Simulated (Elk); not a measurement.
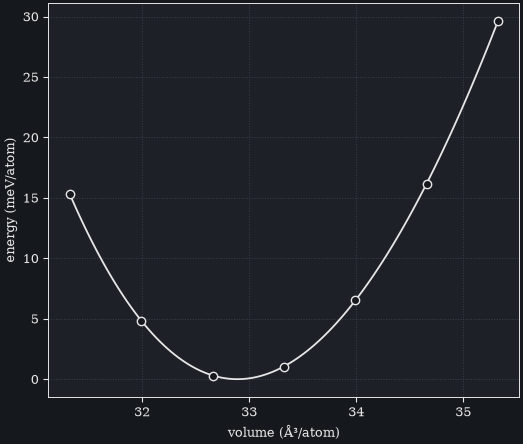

The plot gives the computed energy against volume for LaTe, space group Fm-3m (No. 225).

Structure:
```xyz
2
Lattice="0.0000 3.2180 3.2180 3.2180 0.0000 3.2180 3.2180 3.2180 0.0000" Properties=species:S:1:pos:R:3 pbc="T T T"
La    0.0000    0.0000    0.0000
Te    3.2180    3.2180    3.2180
```

Computed with Elk 11.2.3 (patched build): all-electron LAPW DFT, no spin polarisation; energies at scaled volumes of the given cell, shape and fractions fixed, counted from the fit's minimum, third-order Birch-Murnaghan fit. Level: BP86 with D3.

k mesh 6×6×6; occupations Fermi–Dirac; smearing width 0.05 eV; potentials APW+lo converged; program settings rgkmax 10.

This calculation gives: equilibrium volume 32.89 Å³/atom and bulk modulus 60.1 GPa.

Now the level changes from BP86 with D3 to BP86. How do these quantities change?

The equilibrium volume rises from 32.89 to 34.37 Å³/atom (+4.5 %) and the bulk modulus falls from 60.1 to 54.5 GPa (−9.3 %).

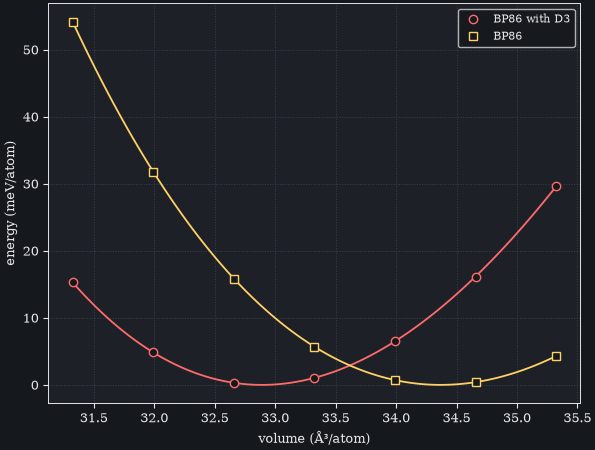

The two results together.

V0 and the bulk modulus come from third-order Birch–Murnaghan fits.

Time and hardware: the BP86+D3 equation of state behind this (2 atoms in its input) took 1.7 min (wall time) on 4 threads of Intel Xeon 6975P-C (Granite Rapids). The host was shared with other jobs.
